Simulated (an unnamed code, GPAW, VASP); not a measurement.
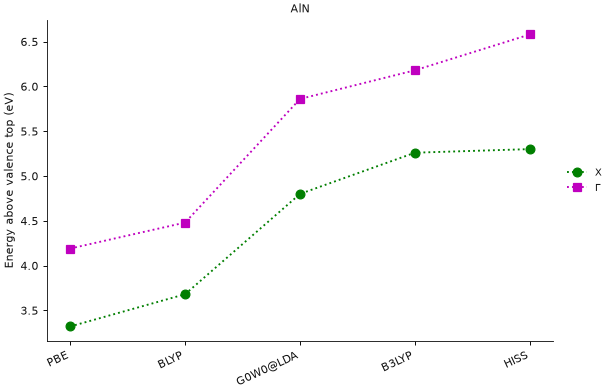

Lowest conduction level at each named k point, counted from the valence-band top at Γ, by several methods on one cell of zincblende AlN, space group F-43m (No. 216), 2 atoms in the primitive cell; cubic a = 4.368 Å. All runs are without spin-orbit coupling and carry no moments. The cell is at 5 GPa in PBE.

```
  method      program  X (eV)  Γ (eV)
     PBE  unnamed LAPW    3.32    4.19
    BLYP  unnamed LAPW    3.68    4.48
G0W0@LDA         VASP    4.80    5.86
   B3LYP      unnamed    5.26    6.18
    HISS      unnamed    5.30    6.58
```

> Estimate the G0W0@PBE values. It was run as: PBE, GPAW PAW data sets (gpaw-data 1.2.1), 6×6×6 k mesh, 600 eV cutoff, Fermi-Dirac smearing of 0.001 eV (GPAW 26.7.0), G0W0 with response cutoff 150 eV, frequency model plasmon pole and response bands 86, extrapolated in the response cutoff.

It starts from PBE, whose row gives 3.32 eV at X in another program. G0W0@PBE gives 4.82 eV at X and 5.92 eV at Γ, which is +1.50 eV from PBE at X.

> How do the methods rank at X?

From low to high: PBE 3.32, BLYP 3.68, G0W0@LDA 4.80, G0W0@PBE 4.82, B3LYP 5.26, HISS 5.30 eV. Too close to rank are G0W0@LDA against G0W0@PBE (different programs, potentials, cutoffs and GW settings) and B3LYP against HISS.

> Do the methods agree on which of these conduction levels is lowest?

Yes: all put it at X.

Settings. PBE: all-electron LAPW, 10×10×10 k mesh, Gaussian smearing of 0.021 eV (unnamed code). BLYP: all-electron LAPW, 10×10×10 k mesh, Fermi-Dirac smearing of 0.05 eV (unnamed code). G0W0@LDA: LDA, VASP PAW LDA potentials, release 64 (Al_GW, N_GW), 6×6×6 k mesh, 500 eV cutoff, Gaussian smearing of 0.01 eV (VASP 6.6.1), G0W0 with GW iterations 1, cutoff of the response function 200 eV, frequency points 50 and empty bands 133. B3LYP: unnamed-code PAW, 6×6×6 k mesh, 420 eV cutoff, Fermi-Dirac smearing of 0.05 eV (unnamed code). HISS: unnamed-code PAW, 6×6×6 k mesh, 420 eV cutoff, Fermi-Dirac smearing of 0.05 eV (unnamed code).

These are six of the 57 methods that were run on this cell. Runs that lie over 0.07 eV from the median of the programs for their method weren't drawn. The runs come from different programs and meshes, which adds differences of its own. The usual form of AlN is wurtzite. LDA, GGA and most meta-GGA functionals understate gaps. B3LYP and HISS: the k mesh is thin for exact exchange. B3LYP and HISS: the PAW data sets were made with another functional. G0W0@LDA: bands, screening cutoff and mesh are small and nothing is extrapolated, so the quasiparticle values aren't converged. G0W0@PBE: the k mesh is coarse. G0W0@PBE: the quasiparticle gap is taken among the few k points that were corrected. G0W0@PBE: the long-wavelength limit can be off by a per cent or two. The GW runs differ in bands or cutoffs. The GW values that aren't extrapolated fall short of the basis limit.

Wall time of the runs with 2 atoms in the input: PBE single point in the unnamed code, 8.4 s on one thread; BLYP band structure in the unnamed code, 12 s on one thread; B3LYP band structure in the unnamed code, 37 s on 2 threads; HISS band structure in the unnamed code, 73 s on 2 threads. They ran on various Arm Neoverse and Intel Xeon processors. Each time covers all that its run computed. The hosts were shared, and the unnamed code was a development build.
